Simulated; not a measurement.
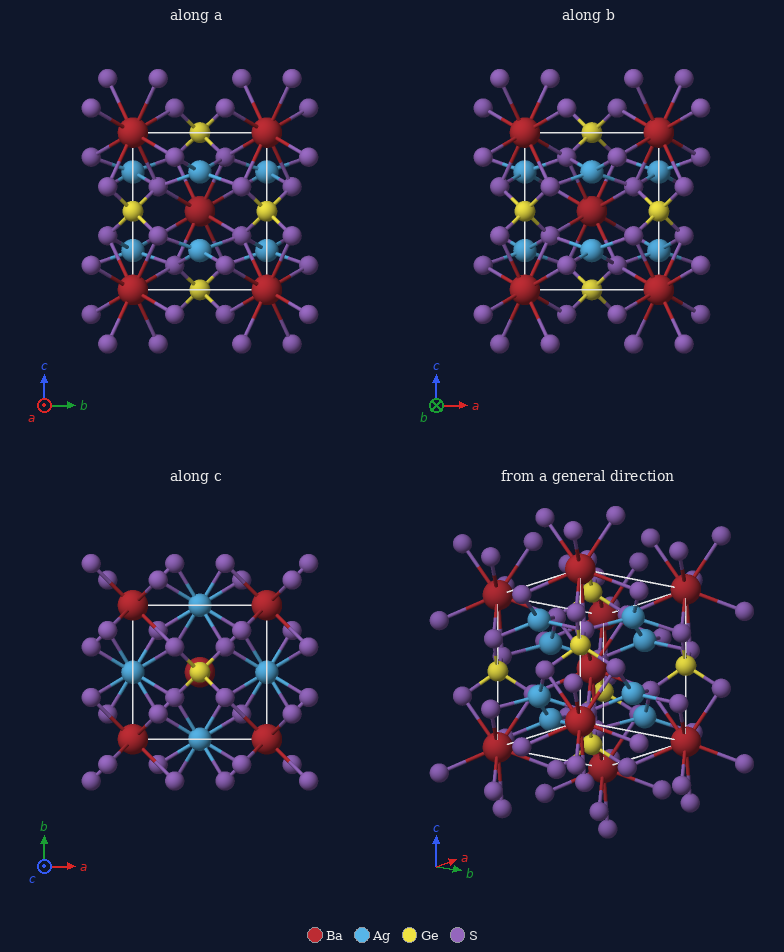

Drawn in the ball-and-stick manner and seen along the a axis, along the b axis, along the c axis and from a general direction. Lines trace the edges of the conventional unit cell. Some neighbours outside the box are added.

A stick is drawn for Ag–S up to 3.25 Å, Ba–S up to 4.11 Å, Ge–S up to 2.78 Å (cut-off distances).

The composition is BaAg2GeS4.

To which atoms is each Ag bonded?

Answer. Each Ag has four S.

What is Ge bonded to?

Answer. Each Ge has four S in a tetrahedral arrangement.

In how many dimensions do the bonds extend?

Answer. The bonds build a three-dimensional framework.

The initial geometry was a structure as deposited in the Crystallography Open Database. Earlier steps of the study may have refined or changed the cell and positions. It was run through an electronic-structure code as a DFT input.

Cost: the PBE single point behind this (16 atoms in its input) took 7.2 s of wall time on 4 threads of Intel Xeon Platinum 8375C (Ice Lake). The host was shared with other jobs. The program was a development build.
